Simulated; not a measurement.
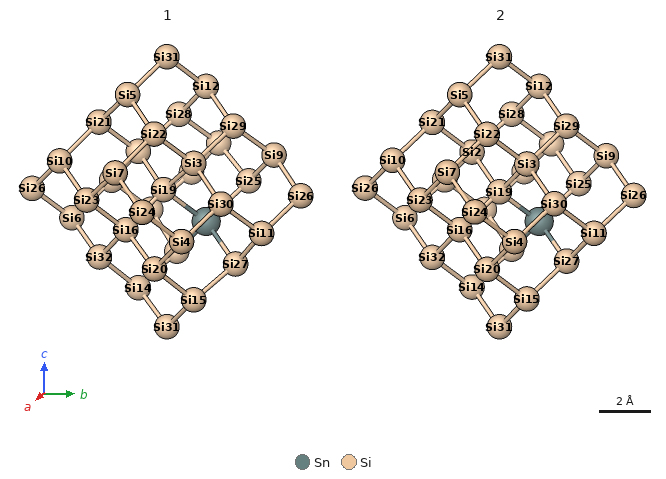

Two geometries of a defect cell of composition Si₃₁Sn, drawn at one scale. One is the start of a relaxation, the other its converged end. A ball-and-stick model of the atoms within 5.8 Å of the atom that moves most (axes of the conventional cell (2 times the calculation's cell) (origin shifted)), seen slightly off an axis. Lengths and directions refer to the drawn axes.

Level of theory: DFT PBEsol, scalar-relativistic, plane waves, PAW. Set-up: plane-wave cutoff 420 eV; k-point mesh 2 × 2 × 2; occupations gaussian; smearing width 0.02 eV; mesh shifted by (0.5, 0.5, 0.5); no spin polarisation; atoms relaxed in a fixed cell; force threshold 0.03 eV/Å; at most 40 steps.

**Which geometry has the lower energy?**

Structure 1 is the relaxed one. The largest moves, 0.17 Å, are those of Si atoms. Sn stays in place. The cell stays as it was. Near-neighbour distances that change, for instance: Si–Sn 2.353 → 2.523 Å, Si–Si 2.353 → 2.333 Å. Among the angles between lasting bonds that change: Si–Si–Si 109.5° → 105.8°, Sn–Si–Si 109.5° → 106.1°, Si–Si–Si 109.5° → 112.6°. The energy falls by 0.803 eV per cell of the calculation in 2 geometry steps. Largest force component: 1.5 eV/Å at the start, 0.018 eV/Å at the end. The run took 13 s on 8 threads of Arm Neoverse V1, on a shared host, peak memory 1 GiB.
